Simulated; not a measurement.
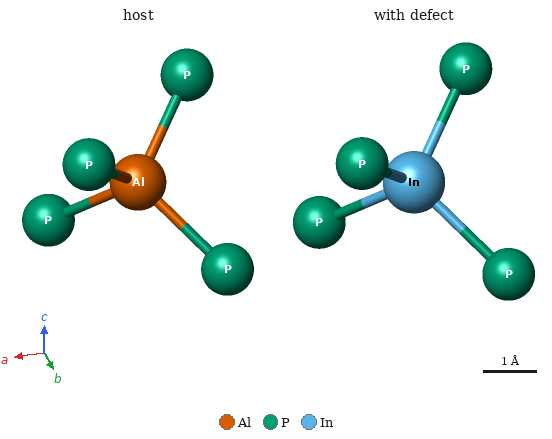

Left: perfect AlP. Right: the same region with one point defect, after relaxing the atoms in a supercell of 54 sites. A ball-and-stick model of the atoms within 3.8 Å of one point, seen from a free direction.

Computed with DFT, PBE, plane-wave PAW, default files, scalar-relativistic. (plane-wave cutoff 420 eV; k-point mesh 2 × 2 × 2; occupations fermi dirac; smearing width 0.01 eV; no spin polarisation) The axes drawn are those of the host's conventional cell.

What kind of defect was made?

Answer. An aluminium atom is replaced by indium.

The charge state of the cell is 0.

How does the lattice respond?

Answer. In the host the Al atom has 4 P at 2.36 Å; the In atom ends with 4 P at 2.50 Å. Of the host's atoms, a phosphorus atom moves furthest from its site, by 0.14 Å. Relaxing the atoms from the host's sites lowers the energy by 0.51 eV.

Time and hardware: the run behind this (54 atoms in its input) took 1.8 min on one thread of Arm Neoverse V2, with a peak memory of 1.7 GiB. The machine was shared, so the time is rough. The program was a development build.
